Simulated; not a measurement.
ZrO2: geometry relaxation (part 4 of 4)

The same run, continued: ZrO2 (slab, 9 atoms in the cell); DFT, r2SCAN, plane waves, PAW, no spin polarisation; cutoff 500 eV, 1×1×1 k-mesh, Gaussian smearing of 0.05 eV. The structure derives from an entry of the Crystallography Open Database. Some settings of this run were made unusual or wrong on purpose. The input holds or restrains some coordinates.

Geometry of the input (Å; fractional positions):
```
3.5988  0.0000  0.0000
0.0000  3.5988  0.0000
0.0000  0.0000  23.3618
O  0.5000  0.0000  0.3638
O  0.0000  0.5000  0.3638
Zr 0.5000  0.5000  0.4183
O  0.0000  0.5000  0.4728
O  0.5000  0.0000  0.4728
Zr 0.0000  0.0000  0.5272
O  0.5000  0.0000  0.5817
O  0.0000  0.5000  0.5817
Zr 0.5000  0.5000  0.6362
```

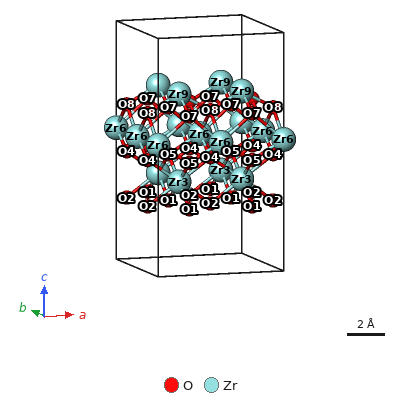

*The geometry at step 4 of the log (ball-and-stick view of the 2 × 2 repeat of the cell, with the vacuum cut short, seen slightly off an axis; atoms are numbered from 1 in the order of the input).*

```
SCF converged after 2 iterations
Free energy (F): -16006.779593 eV
Harris-Foulkes:  -16006.779593 eV  (|F-HF|=2.34e-8)
Internal energy: -16006.702471 eV  (E = F + TS)
E sigma→0 (E₀):  -16006.741032 eV
Entropy (-TS):   -0.077122 eV (-8.569 meV/atom)
Fermi energy:    -0.478403 eV
Dipole field:    D = 0.075292 V/Å  (p = 0.125894 e·Å, saw-weighted, corrected)
Work function:   Φ+ = 7.0780 eV   Φ− = 8.8370 eV
Levels:          The Fermi level and band energies are counted from a zero that moves with the ramp; work functions are not
--- Per-component energies (eV) ---
  E_band       = -1310.966226
  E_kinetic    = 2053.108210
  E_local      = -69200.589346  (includes V_loc(G=0)·N_el)
  E_nonlocal   = 513.302112
  E_hartree    = 33485.660316
  E_xc         = -909.254422
  E_vxc        = -1270.136251  (∫ρ·V_xc dr)
  E_paw        = -9867.517702  (= ΣΔE_a)
  E_vpaw       = -456.953100  (= ΣTr[D̂ρ^β])
  E_aug_tail   = 0.006231  (compensation charges beyond the density's cutoff)
  E_vtau       = 78.554186  (kinetic-family band-sum trace: ∫τ·v_τ [+ j·A + Jᵃ·Aᵃ] dr)
  E_efield     = 0.004739  (sawtooth field / dipole correction)
  E_vefield    = 0.426998  (∫n·V_field dr)
  E_ewald      = 27919.263262
  E_core_change = -0.685870  (= ΣΔE_core)
  E_smearing   = -0.077122  (= −TS)
  E_closure    = 0.000000  (closes the sum)
  Σ components = -16006.779593   (vs F -16006.779593, Δ=0.00e0)
--- Forces (eV/Å), atoms counted from 1 ---
  atom   1  O      0.00000000     0.00000000     3.25012200
  atom   2  O      0.00000000     0.00000000     3.25012200
  atom   3  Zr    -0.00000000     0.00000000   -10.72353224
  atom   4  O     -0.00000000     0.00000000     2.11501581
  atom   5  O      0.00000000     0.00000000     2.11501581
  atom   6  Zr     0.00000000     0.00000000    -0.00411836
  atom   7  O      0.00000000     0.00000000     0.00539937
  atom   8  O     -0.00000000     0.00000000     0.00539937
  atom   9  Zr    -0.00000000     0.00000000    -0.01345348
  max |Σ_I F_I| component: 2.97e-5 eV/Å
--- Band table (eV) ---
  k-point 0: bands = ["-53.5586", "-53.2409", "-51.3625", "-31.2073", "-30.8916", "-30.8916", "-30.6036", "-30.6036", "-30.5297", "-28.8907", "-28.6349", "-28.6349", "-22.9454", "-22.3121", "-21.9036", "-21.6827", "-18.3323", "-17.2712", "-9.5195", "-9.1636", "-9.1636", "-8.7722", "-8.2841", "-8.2841", "-7.3121", "-6.5034", "-5.7844", "-5.7844", "-5.2726", "-5.2726", "-3.5513", "-3.5513", "-2.9128", "-1.8665", "-0.4944", "-0.4933", "-0.4933", "0.0197", "0.7179", "0.9750", "1.6603", "2.4355", "2.7368", "2.9794", "3.5587"]
--- Relaxed structure (6 steps of the walk, 5 accepted, 0 SCFs on fresh bases) ---
  F+E_penalty+E_count = -16006.77959331 eV   max|allowed force component| = 1.340e-2 eV/Å
  atoms:
    - { symbol: O, position: [0.5000000000000001, 0.0, 0.3638419055] }
    - { symbol: O, position: [0.0, 0.5000000000000001, 0.3638419055] }
    - { symbol: Zr, position: [0.5000000000000001, 0.5000000000000001, 0.4183051433] }
    - { symbol: O, position: [0.0, 0.5000000000000001, 0.4727683811] }
    - { symbol: O, position: [0.5000000000000001, 0.0, 0.4727683811] }
    - { symbol: Zr, position: [4.180958513056598e-34, 0.0, 0.5182776913463308] }
    - { symbol: O, position: [0.5000000000000001, 0.0, 0.5825380441377782] }
    - { symbol: O, position: [5.88678958638369e-34, 0.5000000000000001, 0.5825380441377782] }
    - { symbol: Zr, position: [0.5000000000000001, 0.5000000000000001, 0.6244882747109922] }
```

**Trajectory as extended XYZ (Å, eV, eV/Å), 6 frames, from step=1 to step=6**
```
9
Lattice="3.5988 0.0000 0.0000 0.0000 3.5988 0.0000 0.0000 0.0000 23.3618" Properties=species:S:1:pos:R:3:forces:R:3 step=1 energy=-16005.06065
O     1.7994    0.0000    8.5000    0.0000   0.0000   1.9336
O     0.0000    1.7994    8.5000    0.0000   0.0000   1.9336
Zr    1.7994    1.7994    9.7724    0.0000   0.0000  -4.9994
O     0.0000    1.7994   11.0447    0.0000   0.0000   2.5378
O     1.7994    0.0000   11.0447    0.0000   0.0000   2.5378
Zr    0.0000    0.0000   12.3171    0.0000   0.0000  -5.0198
O     1.7994    0.0000   13.5894    0.0000   0.0000   2.9331
O     0.0000    1.7994   13.5894    0.0000   0.0000   2.9331
Zr    1.7994    1.7994   14.8618    0.0000   0.0000  -4.7894
9
Lattice="3.5988 0.0000 0.0000 0.0000 3.5988 0.0000 0.0000 0.0000 23.3618" Properties=species:S:1:pos:R:3:forces:R:3 step=2 energy=-16006.57733
O     1.7994    0.0000    8.5000    0.0000   0.0000   2.9268
O     0.0000    1.7994    8.5000    0.0000   0.0000   2.9268
Zr    1.7994    1.7994    9.7724    0.0000   0.0000  -9.1128
O     0.0000    1.7994   11.0447    0.0000   0.0000   2.8946
O     1.7994    0.0000   11.0447    0.0000   0.0000   2.8946
Zr    0.0000    0.0000   12.1918    0.0000   0.0000  -2.8860
O     1.7994    0.0000   13.6200    0.0000   0.0000   1.2862
O     0.0000    1.7994   13.6200    0.0000   0.0000   1.2862
Zr    1.7994    1.7994   14.6673    0.0000   0.0000  -2.2216
9
Lattice="3.5988 0.0000 0.0000 0.0000 3.5988 0.0000 0.0000 0.0000 23.3618" Properties=species:S:1:pos:R:3:forces:R:3 step=3 energy=-16006.40276 accepted=F
O     1.7994    0.0000    8.5000    0.0000   0.0000   3.5684
O     0.0000    1.7994    8.5000    0.0000   0.0000   3.5684
Zr    1.7994    1.7994    9.7724    0.0000   0.0000 -12.4855
O     0.0000    1.7994   11.0447    0.0000   0.0000   0.6238
O     1.7994    0.0000   11.0447    0.0000   0.0000   0.6238
Zr    0.0000    0.0000   12.0051    0.0000   0.0000   4.2557
O     1.7994    0.0000   13.5864    0.0000   0.0000  -2.0273
O     0.0000    1.7994   13.5864    0.0000   0.0000  -2.0273
Zr    1.7994    1.7994   14.4764    0.0000   0.0000   3.9002
9
Lattice="3.5988 0.0000 0.0000 0.0000 3.5988 0.0000 0.0000 0.0000 23.3618" Properties=species:S:1:pos:R:3:forces:R:3 step=4 energy=-16006.77630
O     1.7994    0.0000    8.5000    0.0000   0.0000   3.2993
O     0.0000    1.7994    8.5000    0.0000   0.0000   3.2993
Zr    1.7994    1.7994    9.7724    0.0000   0.0000 -10.9441
O     0.0000    1.7994   11.0447    0.0000   0.0000   2.0564
O     1.7994    0.0000   11.0447    0.0000   0.0000   2.0564
Zr    0.0000    0.0000   12.0990    0.0000   0.0000   0.4714
O     1.7994    0.0000   13.6193    0.0000   0.0000  -0.1095
O     0.0000    1.7994   13.6193    0.0000   0.0000  -0.1095
Zr    1.7994    1.7994   14.5973    0.0000   0.0000  -0.0195
9
Lattice="3.5988 0.0000 0.0000 0.0000 3.5988 0.0000 0.0000 0.0000 23.3618" Properties=species:S:1:pos:R:3:forces:R:3 step=5 energy=-16006.77930
O     1.7994    0.0000    8.5000    0.0000   0.0000   3.2402
O     0.0000    1.7994    8.5000    0.0000   0.0000   3.2402
Zr    1.7994    1.7994    9.7724    0.0000   0.0000 -10.6834
O     0.0000    1.7994   11.0447    0.0000   0.0000   2.1087
O     1.7994    0.0000   11.0447    0.0000   0.0000   2.1087
Zr    0.0000    0.0000   12.1090    0.0000   0.0000  -0.1008
O     1.7994    0.0000   13.6047    0.0000   0.0000   0.0064
O     0.0000    1.7994   13.6047    0.0000   0.0000   0.0064
Zr    1.7994    1.7994   14.5834    0.0000   0.0000   0.0742
9
Lattice="3.5988 0.0000 0.0000 0.0000 3.5988 0.0000 0.0000 0.0000 23.3618" Properties=species:S:1:pos:R:3:forces:R:3 step=6 energy=-16006.77959
O     1.7994    0.0000    8.5000    0.0000   0.0000   3.2502
O     0.0000    1.7994    8.5000    0.0000   0.0000   3.2502
Zr    1.7994    1.7994    9.7724    0.0000   0.0000 -10.7236
O     0.0000    1.7994   11.0447    0.0000   0.0000   2.1150
O     1.7994    0.0000   11.0447    0.0000   0.0000   2.1150
Zr    0.0000    0.0000   12.1079    0.0000   0.0000  -0.0042
O     1.7994    0.0000   13.6091    0.0000   0.0000   0.0054
O     0.0000    1.7994   13.6091    0.0000   0.0000   0.0054
Zr    1.7994    1.7994   14.5892    0.0000   0.0000  -0.0134
```
